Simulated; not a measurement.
# Field-gradient calculation of TiSe₂

- system: TiSe₂ (P-3m1, 3 atoms in the cell)
- method: DFT, PBE, PAW with the program's default frozen-core files, scalar-relativistic, no spin polarisation

The structure derives from an entry of the Crystallography Open Database. It belongs to a series of runs on one base structure; here: equal xx and yy strain of -1 %, PAW files. Figures and captions count atoms from 1; the log counts them from 0 in places.

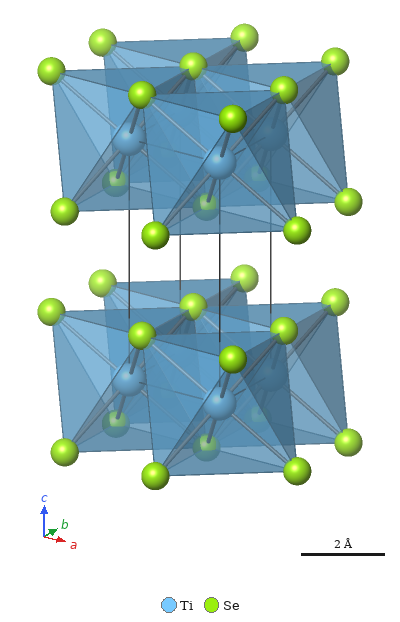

The input geometry (polyhedral view of the cell of the calculation, seen slightly off an axis; polyhedra are completed across the faces of the cell).

Input file
```yaml
crystal:
  lattice:
    - [3.5006417885, 0.0, 0.0]
    - [-1.7503208943, 3.0316447185, 0.0]
    - [0.0, 0.0, 6.004]
  atoms:
    - { symbol: Ti, position: [0.0, 0.0, 0.0] }
    - { symbol: Se, position: [0.3333333333, 0.6666666667, 0.2552] }
    - { symbol: Se, position: [0.6666666667, 0.3333333333, 0.7448] }
kpoints:
  mp_grid: { grid: [12, 12, 6] }
scf:
  occupations: { method: fermi_dirac, width: 0.03 }
hamiltonian:
  xc: pbe
  pseudopotentials: { kind: paw }
output:
  forces: true
  stress: true
  eigenvalues: true
  efg: { contact_densities: true }
  write_density: true
  write_potential: true
  elf: true
  volumetric_format: npy
```

Machine: 1 thread of Arm Neoverse V2, 24 GiB of memory available, shared host.

Launch command:
```bash
dft run input.yaml --threads 1 --pin off --max-ram 6144MiB --backend cpu --events-out ev --progress --plain --runs-dir out
```

The program's output
```
Engine: dft, aarch64-unknown-linux-gnu
Pseudopotentials: kind: paw
Pseudopotential: Ti, paw, valence charge 12, recommended cutoff 420 eV (normal), Ti.paw
Pseudopotential: Se, paw, valence charge 16, recommended cutoff 420 eV (normal), Se.paw
Functional definition: PBE
  parameter kappa = 0.804
  parameter beta = 0.06672455060314922
  exchange = pbe_x(kappa = kappa, mu = beta*pi^2/3)
  correlation = pbe_c(beta = beta)
Crystal: 3 atoms, lattice volume = 63.719 Å³
Basis set: ecut = 420 eV, 1275 PW (Γ), exchange–correlation on 48×48×90 points (8 copies of the dense FFT grid, shifted against one another)
Bands: 27, of which v1, the nominal top of the filled ones, is band 22 counted from 1 (21 counted from 0)
Symmetry: 12 space group operations
Space group: P-3m1 (ITA 164), of the structure as read, at distance tolerance 4.0e-5 Å
k-points: 100 of 864
Non-local potential: Ti, projectors of the file, l = 0: 3, l = 1: 2, l = 2: 3, l = 3: 1
Non-local potential: Se, projectors of the file, l = 0: 2, l = 1: 2, l = 2: 3, l = 3: 1
PAW form: soft (Blöchl's): semilocal exchange-correlation on the pseudo side does not see the compensation charge
PAW one-centre angular grid: Ti, 590 points (default); XC on 64 Gauss nodes
PAW one-centre angular grid: Se, 590 points (default); XC on 64 Gauss nodes
Initial density: superposition of atomic densities (neutral atoms: chi_scale 0, normalization atom), corrected by the library's trained network
Initial wavefunctions: pseudopotential atomic-orbital guess
Functional: x = pbe(κ = 0.804, μ = 0.2195149727645171), c = pbe(β = 0.06672455060314922)
SCF iter   1: F=—  HF=-13441.155580 eV  |F-HF|=—  |Δ(HF+E_count)|=         —  Δρ=2.90e-3  dr2=1.18e-2  ethr=1.77e-3  ⟨swp⟩=6.0  Hψ=10243  notcnv=0
preconditioner: auto → LDOS  [metal: Δε(μ)=0.013 eV  Ē_g=7.298 eV  σ=0.030 eV  W_gap=0.11  n_scr=22 (ndim 8)  ℏωp=18.6 eV  f_vac=0.031  D(μ)=0.78/eV (n_scr^D=2)  β→1.0]
SCF iter   2: F=—  HF=-13441.159442 eV  |F-HF|=—  |Δ(HF+E_count)|=   3.86e-3  Δρ=5.15e-3  dr2=3.90e-2  ethr=2.67e-5  ⟨swp⟩=2.0  Hψ=4467  notcnv=0  defer=18
SCF iter   3: F=—  HF=-13441.155410 eV  |F-HF|=—  |Δ(HF+E_count)|=   4.03e-3  Δρ=4.11e-4  dr2=2.20e-4  ethr=2.67e-5  ⟨swp⟩=2.0  Hψ=3755  notcnv=0  defer=18
SCF iter   4: F=—  HF=-13441.155383 eV  |F-HF|=—  |Δ(HF+E_count)|=   2.73e-5  Δρ=6.86e-5  dr2=8.22e-6  ethr=5.01e-7  ⟨swp⟩=2.0  Hψ=3296  notcnv=0  defer=18
SCF iter   5: F=—  HF=-13441.155378 eV  |F-HF|=—  |Δ(HF+E_count)|=   4.57e-6  Δρ=3.13e-5  dr2=6.97e-7  ethr=1.87e-8  ⟨swp⟩=2.2  Hψ=3814  notcnv=0  defer=18
SCF iter   6: F=-13441.155378 eV  HF=-13441.155378 eV  |F-HF|=4.30e-9  |Δ(HF+E_count)|=   7.81e-8  Δρ=4.30e-6  dr2=1.55e-8  ethr=2.27e-10  ⟨swp⟩=9.4  Hψ=17868  notcnv=0
SCF 1 converged in 6 iterations: F = -13441.155378 eV  dr2 = 1.55e-8
  Residual-converged pass: ⟨swp⟩=1.0  Hψ=3100  notcnv=0  max |occ|·‖R‖ = 7.1e-9 eV (tolerance 1.0e-8 eV)  dr2=1.55e-8  dr2_onsite=2.49e-9  max |Δocc| = 1.2e-10
  greatest PAW one-centre occupation: 1.000 electrons in one spin orbital (limit 2), on the Se atom at site 2 (counted from 0), in its partial waves of l = 2
```

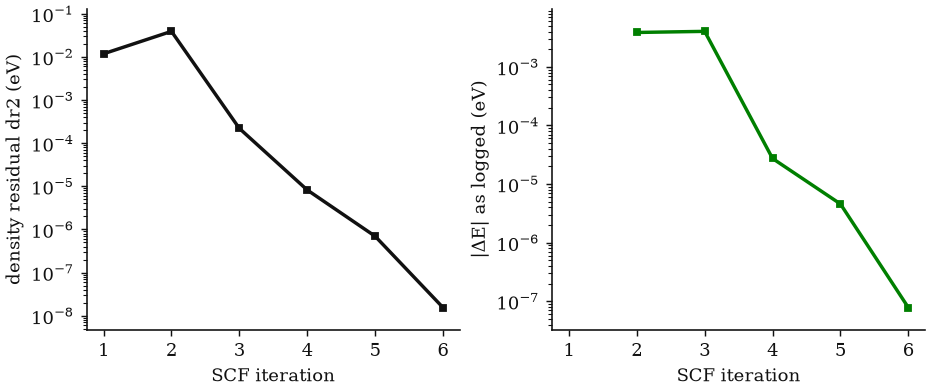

Convergence of the self-consistent field: density residual dr2 and size of the energy change against the SCF iteration. The residual comes down, with one marked jump up, by a factor of about 3, at step 2.

```
SCF converged after 6 iterations
Free energy (F): -13441.155378 eV
Harris-Foulkes:  -13441.155378 eV  (|F-HF|=4.30e-9)
Internal energy: -13441.152902 eV  (E = F + TS)
E sigma→0 (E₀):  -13441.154140 eV
Entropy (-TS):   -0.002476 eV (-0.825 meV/atom)
Fermi energy:    9.950712 eV
--- Per-component energies (eV) ---
  E_band       = -909.972397
  E_kinetic    = 510.774765
  E_local      = -5735.602490  (includes V_loc(G=0)·N_el)
  E_nonlocal   = -1185.099047
  E_hartree    = 2775.637361
  E_xc         = -307.506767
  E_vxc        = -320.467308  (∫ρ·V_xc dr)
  E_paw        = -4868.962789  (= ΣΔE_a)
  E_vpaw       = 269.148587  (= ΣTr[D̂ρ^β])
  E_aug_tail   = -0.001072  (compensation charges beyond the density's cutoff)
  E_ewald      = -4630.392863
  E_smearing   = -0.002476  (= −TS)
  E_closure    = 0.000000  (closes the sum)
  Σ components = -13441.155378   (vs F -13441.155378, Δ=0.00e0)
--- Forces (eV/Å), atoms counted from 1 ---
  atom   1  Ti     0.00000000     0.00000000     0.00000000
  atom   2  Se     0.00000000    -0.00000000     0.22531635
  atom   3  Se    -0.00000000     0.00000000    -0.22531635
  max |Σ_I F_I| component: 2.78e-17 eV/Å
--- Stress (GPa, compression-positive) ---
        3.132440      -0.000000      -0.000000
        0.000000       3.132440       0.000000
       -0.000000       0.000000       3.560837
  P = ⅓ Tr σ = 3.2752 GPa (32.752 kbar)
--- PAW observables at the nuclei: V_zz in 10²¹ V/m², potentials from the cell's mean, atoms counted from 1 ---
  atom   1  Ti V_zz =    -2.615857   η = 0.0000   by run symmetry: allowed
            electrostatic potential = -2527.095965 V   contact ρ = 56784.947609 e/Å³
  atom   2  Se V_zz =    -2.592420   η = 0.0000   by run symmetry: allowed
            electrostatic potential = -4711.616343 V   contact ρ = 262885.255757 e/Å³
  atom   3  Se V_zz =    -2.592420   η = 0.0000   by run symmetry: allowed
            electrostatic potential = -4711.616343 V   contact ρ = 262885.255757 e/Å³
--- Band table (eV; the first three rows and the last of 100) ---
  k-point 0: bands = ["-47.5704", "-37.3594", "-37.3594", "-37.3592", "-37.3592", "-37.3500", "-37.3500", "-37.3494", "-37.3494", "-37.3445", "-37.3440", "-23.8111", "-23.7917", "-23.7917", "-4.1136", "-2.6548", "4.4932", "7.6505", "7.6505", "10.1035", "10.4402", "10.4402", "10.5045", "10.5045", "10.5874", "13.3736", "13.3736"]
  k-point 1: bands = ["-47.5704", "-37.3595", "-37.3595", "-37.3591", "-37.3591", "-37.3500", "-37.3500", "-37.3494", "-37.3494", "-37.3445", "-37.3440", "-23.8111", "-23.7917", "-23.7917", "-4.0466", "-2.7699", "4.7584", "7.6635", "7.6635", "9.3090", "10.4275", "10.4275", "10.4566", "10.4566", "10.9509", "13.4563", "13.4563"]
  k-point 2: bands = ["-47.5704", "-37.3596", "-37.3596", "-37.3589", "-37.3589", "-37.3499", "-37.3499", "-37.3495", "-37.3495", "-37.3444", "-37.3441", "-23.8112", "-23.7917", "-23.7917", "-3.8666", "-3.0415", "5.4603", "7.6903", "7.6903", "8.1147", "10.3365", "10.3365", "10.4318", "10.4318", "11.1629", "13.6194", "13.6194"]
  k-point 99: bands = ["-47.5611", "-37.3589", "-37.3582", "-37.3582", "-37.3574", "-37.3501", "-37.3501", "-37.3498", "-37.3495", "-37.3431", "-37.3431", "-23.8610", "-23.8610", "-23.7850", "-2.2707", "-2.2707", "5.6008", "5.6008", "6.0848", "6.7640", "7.8268", "7.8268", "11.1384", "11.2566", "11.2566", "13.4521", "13.4521"]
```

File rho_z.tsv
```
# z_ang	rho[e/angstrom^3]
# format = dft-planar-average/11
# lattice	3.500641789	0.000000000	0.000000000
# lattice	-1.750320894	3.031644718	0.000000000
# lattice	0.000000000	0.000000000	6.004000000
# sites	3
# site	22	0.000000000	0.000000000	0.000000000
# site	34	-0.000000000	2.021096479	1.532220800
# site	34	1.750320894	1.010548239	4.471779200
0.000000	1.072262e0
0.133422	1.029493e0
0.266844	9.043492e-1
0.400267	7.209189e-1
0.533689	5.391219e-1
0.667111	4.191881e-1
0.800533	3.874395e-1
0.933956	4.484543e-1
1.067378	6.255131e-1
1.200800	9.678824e-1
1.334222	1.442753e0
1.467644	1.815042e0
1.601067	1.795878e0
1.734489	1.392728e0
1.867911	8.985494e-1
2.001333	5.390762e-1
2.134756	3.362239e-1
2.268178	2.283597e-1
2.401600	1.654915e-1
2.535022	1.215867e-1
2.668444	9.033795e-2
2.801867	7.092245e-2
2.935289	6.160964e-2
3.068711	6.160964e-2
3.202133	7.092245e-2
3.335556	9.033795e-2
3.468978	1.215867e-1
3.602400	1.654915e-1
3.735822	2.283597e-1
3.869244	3.362239e-1
4.002667	5.390762e-1
4.136089	8.985494e-1
4.269511	1.392728e0
4.402933	1.795878e0
4.536356	1.815042e0
4.669778	1.442753e0
4.803200	9.678824e-1
4.936622	6.255131e-1
5.070044	4.484543e-1
5.203467	3.874395e-1
5.336889	4.191881e-1
5.470311	5.391219e-1
5.603733	7.209189e-1
5.737156	9.043492e-1
5.870578	1.029493e0
```

File v_z.tsv
```
# z_ang	v_es[eV]	v_tot[eV]
# format = dft-planar-average/11
# xc	pbe
# density_cutoff_ev	1680
# datasets	Ti=:simpson_from_first_knot:soft	Se=:simpson_from_first_knot:soft
# lattice	3.500641789	0.000000000	0.000000000
# lattice	-1.750320894	3.031644718	0.000000000
# lattice	0.000000000	0.000000000	6.004000000
# sites	3
# site	22	0.000000000	0.000000000	0.000000000
# site	34	-0.000000000	2.021096479	1.532220800
# site	34	1.750320894	1.010548239	4.471779200
0.000000	1.113301e0	-1.026057e1
0.133422	1.310247e0	-1.007024e1
0.266844	1.863565e0	-9.515481e0
0.400267	2.682982e0	-8.650278e0
0.533689	3.550250e0	-7.678494e0
0.667111	4.131585e0	-6.960498e0
0.800533	4.469942e0	-6.539173e0
0.933956	4.808342e0	-6.257976e0
1.067378	5.137510e0	-6.158046e0
1.200800	5.455565e0	-6.156206e0
1.334222	5.763192e0	-6.074153e0
1.467644	6.039268e0	-5.841449e0
1.601067	6.304380e0	-5.413586e0
1.734489	6.593793e0	-4.748791e0
1.867911	6.966068e0	-3.820846e0
2.001333	7.507354e0	-2.603741e0
2.134756	8.379547e0	-1.015035e0
2.268178	9.711456e0	1.039270e0
2.401600	1.130714e1	3.357038e0
2.535022	1.262878e1	5.366045e0
2.668444	1.341356e1	6.749211e0
2.801867	1.384543e1	7.620973e0
2.935289	1.404679e1	8.047007e0
3.068711	1.404679e1	8.047007e0
3.202133	1.384543e1	7.620973e0
3.335556	1.341356e1	6.749211e0
3.468978	1.262878e1	5.366045e0
3.602400	1.130714e1	3.357038e0
3.735822	9.711456e0	1.039270e0
3.869244	8.379547e0	-1.015035e0
4.002667	7.507354e0	-2.603741e0
4.136089	6.966068e0	-3.820846e0
4.269511	6.593793e0	-4.748791e0
4.402933	6.304380e0	-5.413586e0
4.536356	6.039268e0	-5.841449e0
4.669778	5.763192e0	-6.074153e0
4.803200	5.455565e0	-6.156206e0
4.936622	5.137510e0	-6.158046e0
5.070044	4.808342e0	-6.257976e0
5.203467	4.469942e0	-6.539173e0
5.336889	4.131585e0	-6.960498e0
5.470311	3.550250e0	-7.678494e0
5.603733	2.682982e0	-8.650278e0
5.737156	1.863565e0	-9.515481e0
5.870578	1.310247e0	-1.007024e1
```

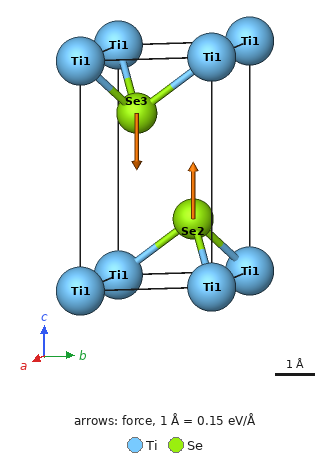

Forces on the atoms as orange arrows (ball-and-stick view of the cell of the calculation, seen slightly off an axis; atoms are numbered from 1 in the order of the input). The largest act on Se2, Se3 (0.23 eV/Å). The geometry is not a stationary point of this energy.

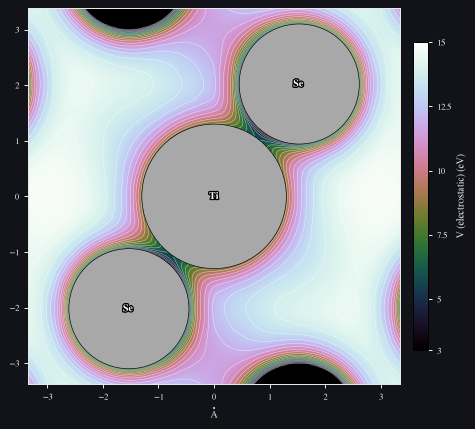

Electrostatic potential energy of an electron on the (110) plane of the conventional cell. Grey discs, where drawn, cover atomic cores. The section cuts through Ti and Se sites. Outside the cores the potential energy rises away from the atoms and is highest about 2.5 Å from the nearest atoms; outside the discs it spans about 11 eV, and its zero is arbitrary. In a PAW calculation such maps are meaningful between the atoms, not at the nuclei.

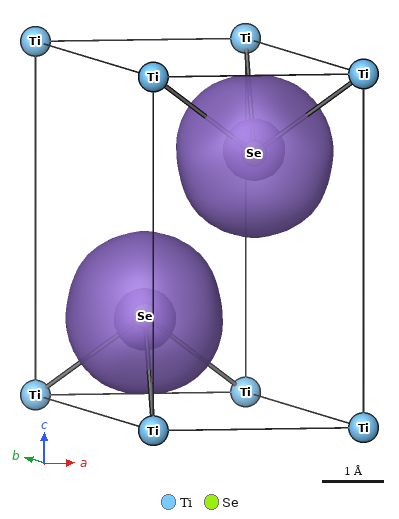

Isosurface of the electron localisation function at 0.6 (purple), seen at an oblique angle. Core shells and regions of very low density are left out. Sticks mark near contacts. The outline is the cell set on symmetry axes. Values along the shortest contacts: Ti–Se (2.54 Å): the ELF is about 0.55 at the midpoint; no shared pair; the contact is polar.

Summary

- outcome: converged
- space group (tolerance 0.01 Å): P-3m1 (164)
- electrons treated: 44
- free energy: −13441.1554 eV
- Fermi energy: 9.951 eV
- pressure: 3.28 GPa
- field gradient V_zz (10²¹ V/m²): Ti −2.62, Se −2.59, Se −2.59
- largest force (length of the vector): 0.225 eV/Å
- wall time: 13 s
- peak memory: 0.47 GiB
